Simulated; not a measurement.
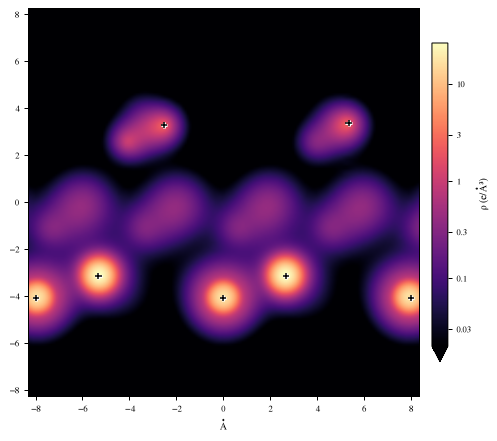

The valence pseudo-density on a plane through atoms (crosses mark nuclei in the plane).

These are results of DFT PBE+D3(BJ), scalar-relativistic, plane waves, PAW, not measurements.

Candidates:
A. CdTe (slab), a = 9.22 Å, b = 9.22 Å, c = 20.70 Å, α = 90.00°, β = 90.00°, γ = 120.00°. 
B. Cd₄Te₄H₄C (slab), a = 9.22 Å, b = 9.22 Å, c = 24.51 Å, α = 90.00°, β = 90.00°, γ = 120.00°. 

Question: Which candidate gave the map?

Answer: Candidate B: Cd₄Te₄H₄C on the (110) plane of the calculation cell, a cut from vacuum to vacuum, which holds Te, Cd and H. Cd–Te (2.82 Å): the density is about 0.34 e/Å³ at the midpoint.

Run times: of two timed runs behind this, the shorter needed 19 s of wall time and the longer 42 s, on 4 threads of Arm Neoverse V2 or Intel Xeon Platinum 8488C (Sapphire Rapids). Shared hosts; development build.
